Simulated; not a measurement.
Geometry relaxation, with input and output: Si7C8 (charge −4) (part 2 of 2)

The same run, continued: Si7C8 (defect cell, 15 atoms in the cell, total charge −4); DFT PBE, scalar-relativistic, plane waves, PAW, no spin polarisation; cutoff 420 eV, 6×6×6 k-mesh, Gaussian smearing of 0.05 eV. The structure derives from an entry of the Crystallography Open Database. It belongs to a series of runs on one base structure; here: Si vacancy after atom 1 has jumped, atoms relaxed.

Geometry of the input (Å; fractional positions):
```
-1.5459  2.6775  -5.0740
-1.5459  2.6775  5.0740
6.1835  0.0000  0.0000
Si 0.3311  0.3356  0.1667
Si 0.3311  0.3356  0.6667
Si 0.8311  0.8356  0.6667
Si 0.9144  0.4189  0.3333
Si 0.4144  0.9189  0.3333
Si 0.9144  0.4189  0.8333
Si 0.4144  0.9189  0.8333
C  0.1431  0.5236  0.1667
C  0.6431  0.0236  0.1667
C  0.1431  0.5236  0.6667
C  0.6431  0.0236  0.6667
C  0.7264  0.6069  0.3333
C  0.2264  0.1069  0.3333
C  0.7264  0.6069  0.8333
C  0.2264  0.1069  0.8333
```

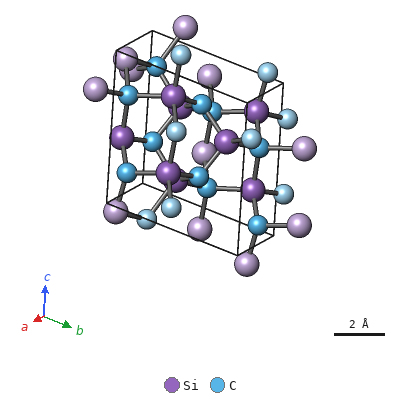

**Figure 1.** The geometry at step 3 of the log (ball-and-stick view of the cell of the calculation, seen slightly off an axis; neighbours outside the cell are drawn fainter).

```
SCF converged after 4 iterations
Free energy (F): -6417.715015 eV
Harris-Foulkes:  -6417.715015 eV  (|F-HF|=2.83e-9)
Internal energy: -6417.715015 eV  (E = F + TS)
E sigma→0 (E₀):  -6417.715015 eV
Fermi energy:    10.287392 eV
--- Per-component energies (eV) ---
  E_band       = 165.873512
  E_kinetic    = 1100.061078
  E_local      = -1005.530449  (includes V_loc(G=0)·N_el)
  E_nonlocal   = 403.529193
  E_hartree    = 308.345423
  E_xc         = -825.553190
  E_vxc        = -875.416225  (∫ρ·V_xc dr)
  E_paw        = -4386.337616  (= ΣΔE_a)
  E_vpaw       = -73.460821  (= ΣTr[D̂ρ^β])
  E_aug_tail   = 0.000104  (compensation charges beyond the density's cutoff)
  E_ewald      = -2012.229558
  E_smearing   = -0.000000  (= −TS)
  E_closure    = 0.000000  (closes the sum)
  E_deformation_potential = -65.231780  (in the stress; not in F)
  Σ components = -6417.715015   (vs F -6417.715015, Δ=0.00e0)
--- Forces (eV/Å), atoms counted from 1 ---
  atom   1  Si     0.00005116     0.00002954     0.00378991
  atom   2  Si    -0.00288226     0.00330134    -0.00458018
  atom   3  Si     0.00141791    -0.00414678    -0.00458018
  atom   4  Si    -0.00474638     0.00266126    -0.00214042
  atom   5  Si    -0.00006847    -0.00544112    -0.00214042
  atom   6  Si     0.00143127     0.00082635    -0.00712444
  atom   7  Si     0.00888952     0.00513236     0.00441433
  atom   8  C     -0.00056990    -0.00032903    -0.00060070
  atom   9  C     -0.00730587    -0.00421804     0.00047885
  atom  10  C      0.00302686     0.00102196     0.00146659
  atom  11  C      0.00239847     0.00211036     0.00146659
  atom  12  C      0.00050119    -0.00006759     0.00009463
  atom  13  C      0.00019206     0.00046784     0.00009463
  atom  14  C     -0.00446110    -0.00257562     0.00716364
  atom  15  C      0.00215622     0.00124490     0.00224383
  max |Σ_I F_I| component: 4.66e-5 eV/Å
--- Stress (GPa, compression-positive) ---
      -14.831909       0.763391       0.365102
        0.763391     -15.713397       0.210792
        0.365102       0.210792     -16.808547
  P = ⅓ Tr σ = -15.7846 GPa (-157.846 kbar)
--- Band table (eV; the first three rows and the last of 68) ---
  k-point 0: bands = ["-7.2812", "-4.0068", "-3.7280", "-3.5289", "-3.2512", "-2.9324", "-2.7302", "-2.1144", "-0.4036", "-0.3454", "-0.1765", "0.2520", "0.5296", "1.6391", "2.9827", "4.6025", "4.8967", "4.9393", "5.4220", "5.5020", "5.6155", "5.8711", "6.1286", "6.2863", "6.4483", "6.8417", "7.1303", "7.5891", "7.6999", "8.9611", "9.6594", "9.6902", "10.9624", "11.1767", "11.3333", "11.8063", "12.2044", "12.8016", "13.0704", "13.2782", "13.6663", "14.0487", "14.3852", "14.7625", "14.9905", "15.2054", "15.9666"]
  k-point 1: bands = ["-7.1713", "-4.5594", "-3.6968", "-3.5862", "-3.2891", "-2.7739", "-2.7138", "-1.9686", "-0.3300", "-0.1135", "0.0015", "0.2779", "0.7095", "2.0300", "2.8130", "4.5273", "4.7461", "4.8459", "4.9492", "5.4204", "5.5576", "5.6735", "5.9165", "6.2669", "6.3811", "6.8043", "7.0648", "7.3459", "7.5177", "9.0302", "9.3962", "9.6885", "11.1270", "11.5368", "11.8337", "12.0360", "12.5559", "12.9370", "13.4834", "13.6010", "13.9503", "14.3349", "14.5826", "14.8080", "15.1295", "15.1407", "16.1673"]
  k-point 2: bands = ["-6.8576", "-5.3902", "-3.6891", "-3.6156", "-3.2876", "-2.8546", "-2.7068", "-1.9127", "-0.1368", "0.4432", "0.4459", "0.7901", "1.1144", "2.2043", "3.2836", "3.7477", "3.8120", "4.2349", "4.6092", "5.1872", "5.2866", "5.7685", "5.8385", "6.1580", "6.2492", "6.6834", "6.7264", "7.2118", "7.4212", "8.6266", "9.2382", "9.6830", "11.5649", "12.1421", "12.4916", "12.8430", "13.0197", "13.4031", "13.7040", "14.4221", "14.6304", "14.9214", "14.9875", "15.0828", "15.3739", "15.5224", "15.9553"]
  k-point 67: bands = ["-5.6044", "-5.2225", "-5.1443", "-4.8107", "-4.4011", "-2.9759", "-1.9845", "-1.7926", "0.7492", "1.5680", "2.1609", "2.3617", "2.7742", "2.7967", "2.9074", "2.9919", "3.3640", "3.6107", "3.9341", "4.7653", "4.9383", "5.1054", "5.3422", "5.4287", "5.6678", "6.0143", "6.4436", "6.4958", "6.9974", "7.9851", "8.5063", "9.6027", "11.4272", "11.5677", "12.1893", "12.5883", "12.8664", "14.4150", "15.0131", "15.1081", "15.2838", "15.5849", "15.6520", "15.8621", "16.1534", "16.2929", "16.9520"]
--- Relaxed structure (5 steps of the walk, 5 accepted, 0 SCFs on fresh bases) ---
  F+E_penalty+E_count = -6417.71501472 eV   max|allowed force component| = 8.887e-3 eV/Å
  atoms:
    - { symbol: Si, position: [0.3460099425012656, 0.3333495534359523, 0.1793594959372179] }
    - { symbol: Si, position: [0.3399992700322216, 0.33416467789922283, 0.6606655612377846] }
    - { symbol: Si, position: [0.8265008833385618, 0.8206662912055632, 0.6606655612377847] }
    - { symbol: Si, position: [0.8997033582553052, 0.41944257077304525, 0.3284862240960937] }
    - { symbol: Si, position: [0.4090436533230483, 0.9287828658407884, 0.32848622409609357] }
    - { symbol: Si, position: [0.9106163960124254, 0.42460956194269994, 0.8352259579551253] }
    - { symbol: Si, position: [0.41991786388086966, 0.9216917627558505, 0.8416096266367203] }
    - { symbol: C, position: [0.1475357201865407, 0.5208844679565405, 0.1684201881430812] }
    - { symbol: C, position: [0.6247760587733902, 0.03988291570372465, 0.16465897447711475] }
    - { symbol: C, position: [0.14797462111563786, 0.5242524646589773, 0.6677853463603053] }
    - { symbol: C, position: [0.6435328817013278, 0.019810725244667537, 0.6677853463603053] }
    - { symbol: C, position: [0.7261026963121713, 0.6029224440805829, 0.3430427439705583] }
    - { symbol: C, position: [0.2401202998899753, 0.11694004765838704, 0.34304274397055823] }
    - { symbol: C, position: [0.7237883519273536, 0.5909079147673579, 0.8146962666947115] }
    - { symbol: C, position: [0.22332643519990553, 0.10607663692663977, 0.8294030721265453] }
```

**Trajectory as extended XYZ (Å, eV, eV/Å), 5 frames, from step=1 to step=5**
```
15
Lattice="-1.5459 2.6775 -5.0740 -1.5459 2.6775 5.0740 6.1835 0.0000 0.0000" Properties=species:S:1:pos:R:3:forces:R:3 step=1 energy=-6416.52826
Si    0.0000    1.7850    0.0232    1.8658   1.0772  -1.9051
Si    3.0918    1.7850    0.0232   -1.9005   0.7988  -1.5918
Si    1.5459    4.4626    0.0232   -0.2585  -2.0453  -1.5918
Si    0.0000    3.5701   -2.5139   -0.2035  -2.0311   1.9173
Si    0.0000    3.5701    2.5602   -1.8607   0.8393   1.9173
Si    3.0918    3.5701   -2.5139    0.1455   0.0840   3.0093
Si    3.0918    3.5701    2.5602    2.0345   1.1746  -0.6905
C     0.0000    1.7850    1.9303   -0.1097  -0.0633  -0.9831
C     0.0000    1.7850   -3.1437   -0.5936  -0.3427   1.9324
C     3.0918    1.7850    1.9303    0.1144   0.3817  -0.3009
C     3.0918    1.7850   -3.1437    0.3878  -0.0918  -0.3009
C     0.0000    3.5701   -0.6067    1.5389  -0.2160  -0.4503
C     1.5459    0.8925   -0.6067    0.5824   1.4407  -0.4503
C     3.0918    3.5701   -0.6067   -1.2706  -0.7336  -1.0805
C     4.6376    0.8925   -0.6067   -0.4721  -0.2726   0.5688
15
Lattice="-1.5459 2.6775 -5.0740 -1.5459 2.6775 5.0740 6.1835 0.0000 0.0000" Properties=species:S:1:pos:R:3:forces:R:3 step=2 energy=-6417.49973
Si    0.0439    1.8104   -0.0516    0.6965   0.4021  -0.6700
Si    3.0577    1.8069   -0.0054   -0.6987   0.1539  -0.6317
Si    1.5478    4.4222   -0.0054   -0.2161  -0.6821  -0.6317
Si   -0.0102    3.5553   -2.4763   -0.0598  -0.9488   0.9080
Si   -0.0179    3.5686    2.5977   -0.8516   0.4226   0.9080
Si    3.0960    3.5725   -2.4920    0.0493   0.0285   1.3060
Si    3.1093    3.5802    2.5815    0.9793   0.5654  -0.5403
C     0.0026    1.7865    1.8763   -0.0198  -0.0114   0.0194
C    -0.0080    1.7804   -3.0225   -0.3992  -0.2305   0.7969
C     3.0847    1.7925    1.9215    0.0753   0.2566  -0.1126
C     3.0947    1.7751   -3.1525    0.2599  -0.0631  -0.1126
C     0.0366    3.5762   -0.6205    0.7221  -0.2183  -0.2987
C     1.5695    0.9211   -0.6205    0.1720   0.7345  -0.2987
C     3.0467    3.5440   -0.6461   -0.5359  -0.3094  -0.6340
C     4.6267    0.8862   -0.5754   -0.1731  -0.0999  -0.0081
15
Lattice="-1.5459 2.6775 -5.0740 -1.5459 2.6775 5.0740 6.1835 0.0000 0.0000" Properties=species:S:1:pos:R:3:forces:R:3 step=3 energy=-6417.71054
Si    0.0616    1.8206   -0.0624   -0.0209  -0.0121   0.0564
Si    3.0418    1.8096   -0.0350    0.0765  -0.0686   0.1073
Si    1.5422    4.4071   -0.0350   -0.0211   0.1006   0.1073
Si   -0.0054    3.5294   -2.4353   -0.0829   0.0720  -0.0142
Si   -0.0379    3.5857    2.6388    0.0209  -0.1077  -0.0142
Si    3.0956    3.5723   -2.4707    0.0761   0.0439  -0.0705
Si    3.1311    3.5928    2.5534   -0.1276  -0.0737  -0.0945
C     0.0102    1.7909    1.8988   -0.0664  -0.0383  -0.0440
C    -0.0128    1.7776   -2.9584    0.0588   0.0339  -0.1209
C     3.0849    1.7981    1.9069    0.0862   0.0640   0.0152
C     3.0996    1.7726   -3.1671    0.0985   0.0426   0.0152
C     0.0726    3.5570   -0.6242   -0.0989   0.0292  -0.0305
C     1.5709    0.9619   -0.6242   -0.0242  -0.1002  -0.0305
C     3.0027    3.5186   -0.6812    0.0792   0.0457   0.0416
C     4.6229    0.8840   -0.5955   -0.0539  -0.0311   0.0762
15
Lattice="-1.5459 2.6775 -5.0740 -1.5459 2.6775 5.0740 6.1835 0.0000 0.0000" Properties=species:S:1:pos:R:3:forces:R:3 step=4 energy=-6417.71474
Si    0.0595    1.8194   -0.0650   -0.0150  -0.0087   0.0070
Si    3.0414    1.8062   -0.0299    0.0395  -0.0195   0.0157
Si    1.5391    4.4084   -0.0299    0.0028   0.0440   0.0157
Si   -0.0078    3.5322   -2.4387   -0.0082   0.0004   0.0223
Si   -0.0367    3.5822    2.6353   -0.0038  -0.0073   0.0223
Si    3.1004    3.5751   -2.4662   -0.0026  -0.0015   0.0018
Si    3.1314    3.5930    2.5502   -0.0413  -0.0238  -0.0418
C     0.0077    1.7895    1.8933    0.0092   0.0053   0.0082
C    -0.0102    1.7792   -2.9681    0.0191   0.0110  -0.0017
C     3.0899    1.7994    1.9103    0.0018   0.0253  -0.0142
C     3.1033    1.7762   -3.1637    0.0228  -0.0111  -0.0142
C     0.0667    3.5588   -0.6259   -0.0053  -0.0100  -0.0079
C     1.5695    0.9559   -0.6259   -0.0113   0.0004  -0.0079
C     3.0062    3.5206   -0.6732   -0.0003  -0.0002  -0.0194
C     4.6197    0.8822   -0.5939   -0.0075  -0.0043   0.0140
15
Lattice="-1.5459 2.6775 -5.0740 -1.5459 2.6775 5.0740 6.1835 0.0000 0.0000" Properties=species:S:1:pos:R:3:forces:R:3 step=5 energy=-6417.71501
Si    0.0589    1.8190   -0.0642    0.0001   0.0000   0.0038
Si    3.0431    1.8051   -0.0296   -0.0029   0.0033  -0.0046
Si    1.5389    4.4104   -0.0296    0.0014  -0.0041  -0.0046
Si   -0.0080    3.5321   -2.4369   -0.0047   0.0027  -0.0021
Si   -0.0369    3.5821    2.6372   -0.0001  -0.0054  -0.0021
Si    3.1005    3.5751   -2.4660    0.0014   0.0008  -0.0071
Si    3.1301    3.5922    2.5460    0.0089   0.0051   0.0044
C     0.0081    1.7897    1.8944   -0.0006  -0.0003  -0.0006
C    -0.0093    1.7797   -2.9678   -0.0073  -0.0042   0.0005
C     3.0901    1.7999    1.9092    0.0030   0.0010   0.0015
C     3.1038    1.7761   -3.1648    0.0024   0.0021   0.0015
C     0.0667    3.5585   -0.6250    0.0005  -0.0001   0.0001
C     1.5692    0.9560   -0.6250    0.0002   0.0005   0.0001
C     3.0053    3.5202   -0.6742   -0.0045  -0.0026   0.0072
C     4.6194    0.8820   -0.5949    0.0022   0.0012   0.0022
```

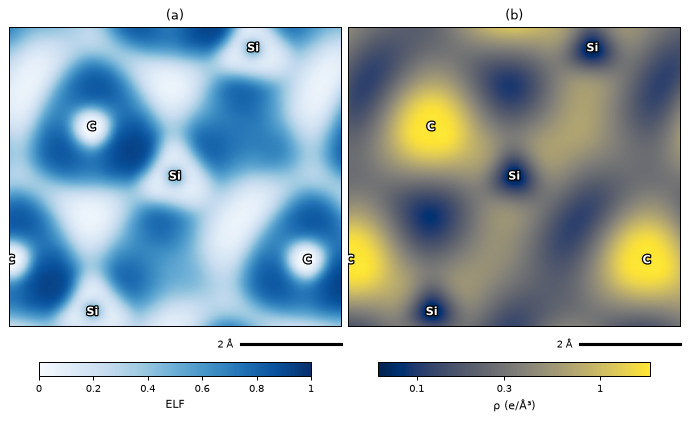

**Figure 2.** (a) electron localisation function; (b) valence electron density on the (001) plane of the calculation cell. The plane passes through Si and C nuclei. Si–C (1.94 Å): ρ is about 0.83 e/Å³ halfway; the ELF peaks at about 0.95 between the atoms, which marks a shared electron pair. Away from the nuclei the density in this plane falls to 0.08 e/Å³ at its lowest. The fields are those of the smooth PAW valence density.

**Results in brief**

| quantity | value |
| --- | --- |
| outcome | converged |
| electrons treated | 64 |
| free energy | −6417.7150 eV |
| Fermi energy | 10.287 eV |
| gap on the k-point mesh | 0.90 eV |
| pressure | −15.78 GPa |
| final volume | 168.02 Å³ |
| largest force (length of the vector) at the end | 0.011 eV/Å |
| wall time | 2.1 min (CPU time 8.4 min) |
| peak memory | 0.75 GiB |

**Notes**

Warnings of the run: the SCF threshold is looser than advised for the printed stress.

Hardware: 4 threads of Arm Neoverse N1. The host was shared with other jobs. The program was a development build.
